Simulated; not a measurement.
```yaml
crystal:
  lattice:
    - [4.05100, 0.00000, 0.00000]
    - [-2.02550, 3.50827, 0.00000]
    - [0.00000, 0.00000, 20.21200]
  atoms:
    - { symbol: La, position: [0.00000, 0.00000, 0.24200] }
    - { symbol: La, position: [0.66667, 0.33333, 0.57533] }
    - { symbol: La, position: [0.33333, 0.66667, 0.90867] }
    - { symbol: La, position: [0.66667, 0.33333, 0.09133] }
    - { symbol: La, position: [0.33333, 0.66667, 0.42467] }
    - { symbol: La, position: [0.00000, 0.00000, 0.75800] }
    - { symbol: O, position: [0.33333, 0.66667, 0.03667] }
    - { symbol: O, position: [0.00000, 0.00000, 0.37000] }
    - { symbol: O, position: [0.66667, 0.33333, 0.70333] }
    - { symbol: O, position: [0.33333, 0.66667, 0.29667] }
    - { symbol: O, position: [0.00000, 0.00000, 0.63000] }
    - { symbol: O, position: [0.66667, 0.33333, 0.96333] }
    - { symbol: F, position: [0.00000, 0.00000, 0.12200] }
    - { symbol: F, position: [0.66667, 0.33333, 0.45533] }
    - { symbol: F, position: [0.33333, 0.66667, 0.78867] }
    - { symbol: F, position: [0.66667, 0.33333, 0.21133] }
    - { symbol: F, position: [0.33333, 0.66667, 0.54467] }
    - { symbol: F, position: [0.00000, 0.00000, 0.87800] }
```

Space group R-3m.

These are results of DFT LDA, plane waves, PAW, not measurements.

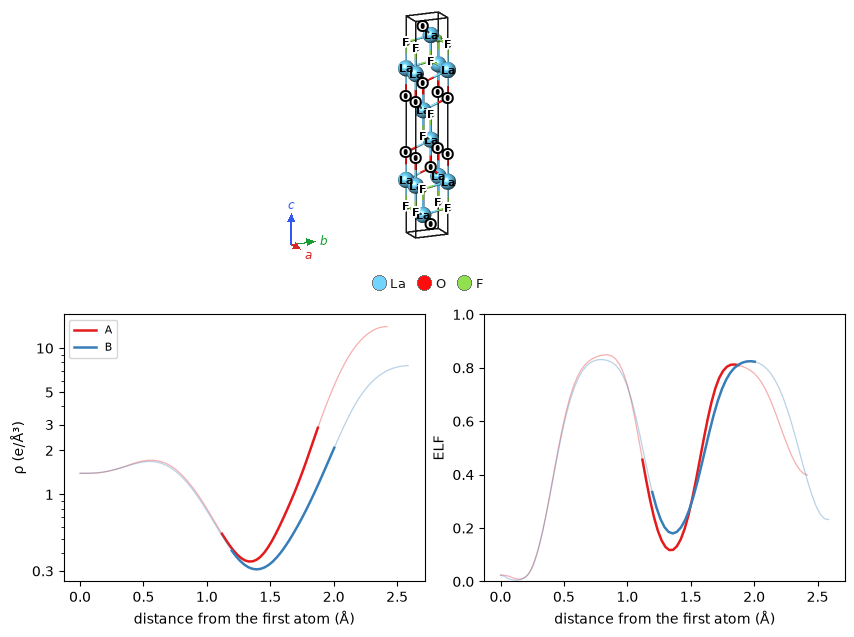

LaOF. Valence charge density (pseudo) and ELF along straight lines between neighbouring atoms. Thin, pale parts lie inside the atomic spheres. The structure is drawn too.

The density is the valence pseudo-density of a PAW calculation; it isn't the true density close to the nuclei.

### Which curve belongs to which contact (La–F and La–O)? The first atom named is at distance zero.

Curve A: La–F (2.42 Å): ρ is about 0.41 e/Å³ halfway, with its minimum of 0.35 e/Å³ about 1.3 Å from La; the ELF is about 0.25 at the midpoint and 0.10 at its lowest between the atoms: an ionic contact with no shared pair. Curve B: La–O (2.59 Å): the density is about 0.33 e/Å³ at the midpoint; the ELF is about 0.20 at the midpoint: a closed-shell, largely ionic contact.

Time and hardware: the run behind this (6 atoms in its input) took 6.2 s (wall time) on one thread of Arm Neoverse V2. The host was shared with other jobs. The program was a development build.
